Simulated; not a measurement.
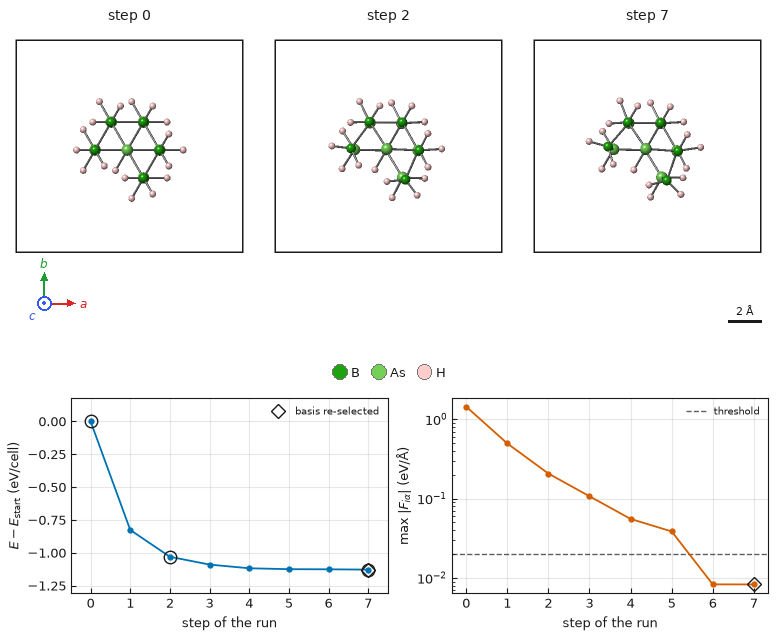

Frames of a relaxation of a wire of composition BAsH3, marked on the history of the run. The picture is a ball-and-stick view of the cell of the calculation, with the vacuum cut short (origin shifted), seen along the c axis.

Case: wire along [1 1 1], 12 atoms a period, capped with H.

All numbers below come from DFT PBE, scalar-relativistic, plane waves, PAW.

Input
```yaml
crystal:
  lattice:
    - [15.5, 0.0, 0.0]
    - [0.0, 15.2, 0.0]
    - [0.0, 0.0, 8.3291246211]
  atoms:
    - { symbol: B, position: [0.5532924683, 0.6118536476, 0.0] }
    - { symbol: As, position: [0.4899636457, 0.5, 0.4166666667] }
    - { symbol: B, position: [0.5532924683, 0.3881463524, 0.0] }
    - { symbol: B, position: [0.4266348231, 0.6118536476, 0.3333333333] }
    - { symbol: As, position: [0.6166212909, 0.5, 0.0833333333] }
    - { symbol: As, position: [0.3633060005, 0.5, 0.75] }
    - { symbol: B, position: [0.3633060005, 0.5, 0.0] }
    - { symbol: B, position: [0.6166212909, 0.5, 0.3333333333] }
    - { symbol: As, position: [0.4266348231, 0.6118536476, 0.0833333333] }
    - { symbol: As, position: [0.5532924683, 0.3881463524, 0.75] }
    - { symbol: B, position: [0.4899636457, 0.5, 0.6666666667] }
    - { symbol: As, position: [0.5532924683, 0.6118536476, 0.75] }
    - { symbol: H, position: [0.5894841702, 0.6757767352, 0.0476240523] }
    - { symbol: H, position: [0.4437355895, 0.4183503419, 0.3558359444] }
    - { symbol: H, position: [0.5894841702, 0.3242232648, 0.0476240523] }
    - { symbol: H, position: [0.4809090644, 0.3881463524, 0.0476240523] }
    - { symbol: H, position: [0.462826525, 0.6757767352, 0.3809573856] }
    - { symbol: H, position: [0.3542514193, 0.6118536476, 0.3809573856] }
    - { symbol: H, position: [0.7090774033, 0.5, 0.0225026111] }
    - { symbol: H, position: [0.3170779443, 0.5816496581, 0.6891692777] }
    - { symbol: H, position: [0.3170779443, 0.4183503419, 0.6891692777] }
    - { symbol: H, position: [0.2909225967, 0.5, 0.0476240523] }
    - { symbol: H, position: [0.3994977024, 0.4360769124, 0.0476240523] }
    - { symbol: H, position: [0.6528129928, 0.5639230876, 0.3809573856] }
    - { symbol: H, position: [0.6528129928, 0.4360769124, 0.3809573856] }
    - { symbol: H, position: [0.3804067669, 0.6935033057, 0.0225026111] }
    - { symbol: H, position: [0.6457485807, 0.3881463524, 0.6891692777] }
    - { symbol: H, position: [0.507064412, 0.3064966943, 0.6891692777] }
    - { symbol: H, position: [0.6457485807, 0.6118536476, 0.6891692777] }
    - { symbol: H, position: [0.507064412, 0.6935033057, 0.6891692777] }
basis:
  ecutwfc: 420
kpoints:
  mp_grid: { grid: [1, 1, 4] }
hamiltonian:
  xc: pbe
scf:
  occupations: { method: gaussian, width: 0.05 }
output:
  forces: true
  stress: true
  eigenvalues: true
  populations: true
  write_density: true
  write_potential: true
  elf: true
  volumetric_format: npy
relax:
  adjacent_minimum: "off"
  f_tol: 0.02
  max_steps: 45
  cell: { fix: [a, b, alpha, beta, gamma], stress_tol: 0.03 }
```

Run as
```bash
dft run input.yaml --threads 4 --pin off --max-ram 11264MiB --backend cpu --events-out ev --progress --plain --runs-dir out
```

**Describe the path.**

The largest moves relative to the centre of the atoms, 0.68 Å, are those of H15 and H22. Largest moves by element: H 0.68 Å, B 0.37 Å, As 0.16 Å. Along the periodic axis the drawn cell goes c 8.329 → 8.386 Å (+0.7 %). Near-neighbour distances that change, for instance: B1–As12 2.082 → 2.053 Å, As6–B7 2.082 → 2.061 Å, B3–H15 1.190 → 1.206 Å, B1–H13 1.190 → 1.204 Å. Bond angles that change, for instance: B7–As6–B11 109.5° → 120.8°, H20–As6–H21 109.5° → 98.7°, H29–As12–H30 109.5° → 99.6°. After 6 accepted moves (7 points after the start) the energy has fallen by 1.127 eV per cell of the calculation. The largest force component goes from 1.4 to 0.0083 eV/Å. The SCF was repeated once at an unchanged geometry on a basis and grid sized afresh for the cell, which shifted the energy by 2.4 meV per cell of the calculation at most. Energy changes below include the shifts from bases selected anew. From step 0 to 2: H atoms move most (0.35 Å), energy −1.030 eV per cell of the calculation. From step 2 to 7: H atoms move most (0.34 Å), energy −97.7 meV per cell of the calculation.

```csv
step,"E − E(0), meV/atom","largest force component, eV/Å",note
0,0.00,1.4423,
1,-27.52,0.4957,
2,-34.32,0.2068,
3,-36.30,0.1069,
4,-37.23,0.0554,
5,-37.46,0.0385,
6,-37.50,0.0083,
7,-37.58,0.0083,"same geometry, new basis"
```

Run time: the PBE cell relaxation behind this (30 atoms in its input) took 2.9 min of wall time on 4 threads of Intel Xeon Platinum 8259CL (Skylake/Cascade Lake), with a peak memory of 2.6 GiB. The host was shared, and the program was a development build.
